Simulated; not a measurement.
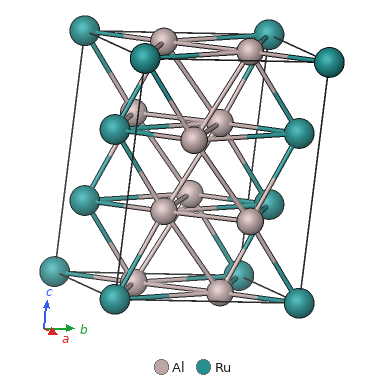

System: Al₂Ru, space group I4/mmm (No. 139). The picture shows the cell.

Starting cell:
```yaml
crystal:
  lattice:
    - [3.12136, -3.12136, 0.00000]
    - [1.56068, -1.56068, -4.21155]
    - [6.24272, 3.12136, 0.00000]
  atoms:
    - { symbol: Al, position: [0.65908, 0.68185, 0.00000] }
    - { symbol: Al, position: [0.99241, 0.68185, 0.33333] }
    - { symbol: Al, position: [0.32574, 0.68185, 0.66667] }
    - { symbol: Al, position: [0.34092, 0.31815, 0.00000] }
    - { symbol: Al, position: [0.67426, 0.31815, 0.33333] }
    - { symbol: Al, position: [0.00759, 0.31815, 0.66667] }
    - { symbol: Ru, position: [0.00000, 0.00000, 0.00000] }
    - { symbol: Ru, position: [0.33333, 0.00000, 0.33333] }
    - { symbol: Ru, position: [0.66667, 0.00000, 0.66667] }
```

How it was computed, with an electronic-structure code: one atom of a crystal moved along a line, all else fixed, by plane-wave density functional theory with PAW datasets, free energies less that of the undisturbed cell; scalar-relativistic. Level: PBEsol, no spin polarisation.

wave cutoff 420 eV; k mesh 12×12×12; occupations Gaussian; smearing width 0.15 eV; k shift (0, 0, 0) (mesh steps); start relaxed; moved atom 1; direction (−0.6044, 0.6044, −0.5189) (Cartesian unit vector).

What does the calculation give for the energy change and force along the direction (sum over moved atoms) against displacement? The displacement takes the values −0.20, −0.12, 0.00, 0.16 Å.

The energy rises on both sides of the starting structure, which is therefore a minimum along this path. The energy change is 0.1812 eV/cell at displacement −0.20 Å and 0.1226 eV/cell at 0.16 Å; the lowest computed point is at displacement 0.00 Å (0.0000 eV/cell), and no other minimum shows among the points. The force along the direction (sum over moved atoms) falls from 1.83 eV/Å at displacement −0.20 Å to −1.58 eV/Å at 0.16 Å, and changes sign near 0.00 Å.

```json
{"displacement (Å)": "-0.20", "energy change (eV/cell)": "0.1812", "force along the direction (sum over moved atoms) (eV/Å)": "1.83"}
{"displacement (Å)": "-0.12", "energy change (eV/cell)": "0.0651", "force along the direction (sum over moved atoms) (eV/Å)": "1.08"}
{"displacement (Å)": "0.00", "energy change (eV/cell)": "0.0000", "force along the direction (sum over moved atoms) (eV/Å)": "0.00"}
{"displacement (Å)": "0.16", "energy change (eV/cell)": "0.1226", "force along the direction (sum over moved atoms) (eV/Å)": "-1.58"}
```

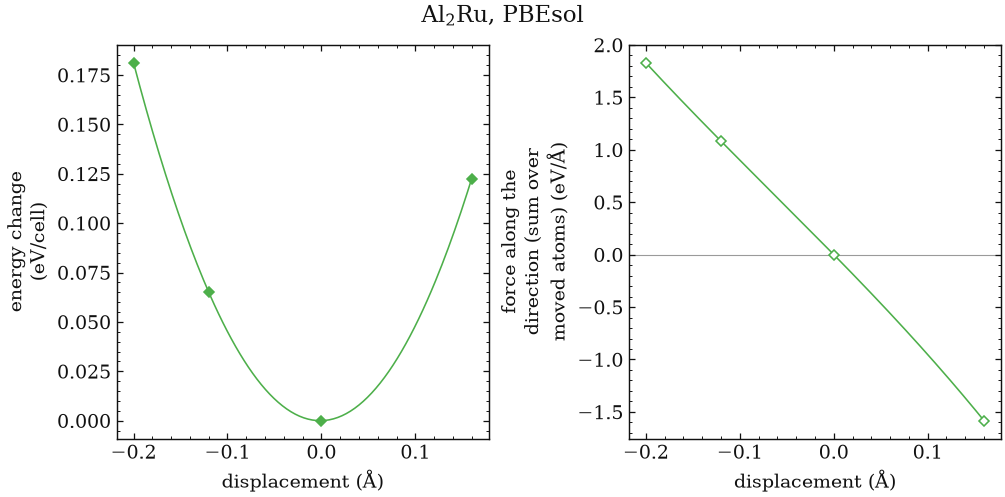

Timing: 4 of the runs behind this (PBEsol single point; inputs of 9 atoms) took 28 s to 3.5 min of wall time each, on 1 to 2 threads of Intel Xeon Platinum 8375C (Ice Lake) or Intel Xeon Platinum 8488C (Sapphire Rapids). Launch command of the longest: `dft run input.yaml --threads 1 --pin off --max-ram 2560MiB --backend cpu --events-out ev --progress --plain --runs-dir out`. The hosts were shared with other jobs. The program was a development build.
